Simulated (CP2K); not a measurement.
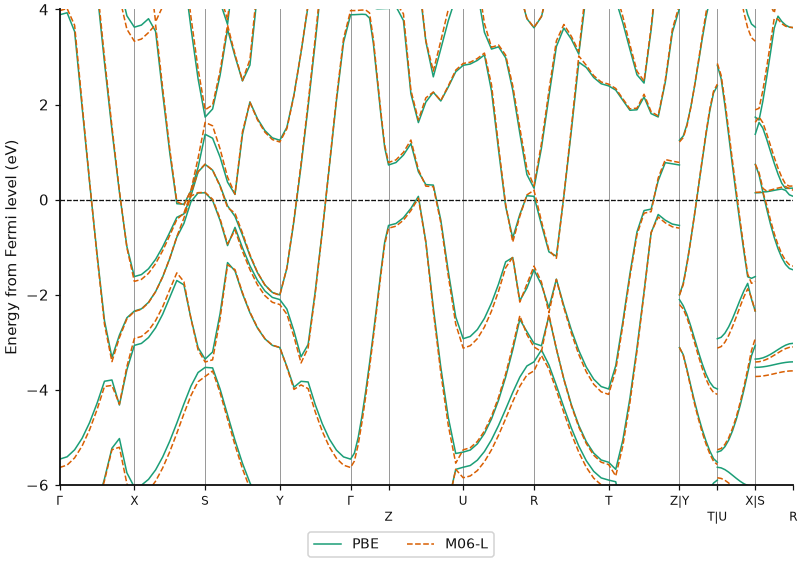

Band structures of GaAs, space group Pmm2 (No. 25), 2 atoms in the cell (a = 2.68 Å, b = 5.27 Å, c = 2.82 Å, α = 90.00°, β = 90.00°, γ = 90.00°), by two methods on the same cell. Each is counted from its own Fermi level.

Q: What changes from one method to the other?

A: Both give a metal. Levels within 1 eV of the Fermi level differ by 0.05 eV on average and by 0.19 eV at most (between X and S).

Settings. PBE: POTENTIAL_UZH As GTH-PBE-q5, Ga GTH-PBE-q13; TZVP-MOLOPT-PBE-GTH basis, no spin polarisation, no spin-orbit coupling, 10×5×9 k mesh, Fermi-Dirac smearing of 0.05 eV (CP2K). M06-L: POTENTIAL_UZH As GTH-PBE-q5, Ga GTH-PBE-q13; TZVP-MOLOPT-PBE-GTH basis, no spin polarisation, no spin-orbit coupling, 10×5×9 k mesh, Fermi-Dirac smearing of 0.05 eV (CP2K).

In reduced coordinates of the cell that was run, X is (−0.5, 0, 0), S is (−0.5, 0, −0.5), Y is (0, 0, −0.5), Z is (0, −0.5, 0), U is (−0.5, −0.5, 0), R is (−0.5, −0.5, −0.5) and T is (0, −0.5, −0.5). The basis of atomic orbitals isn't converged, which shifts gaps and empty levels. Spin-orbit coupling is left out, which matters for As. The usual form of GaAs is zincblende. M06-L: the potentials were made for another functional.

Wall times with 2 atoms in the input: PBE band structure, 30 s; M06-L band structure, 71 s. They ran on one thread of Arm Neoverse V2. Launch command: `OMP_NUM_THREADS=1 cp2k.psmp -i gaas_bands.inp -o gaas_bands.out`. This isn't a like-for-like benchmark. The hosts were shared with other jobs, which can slow a run.
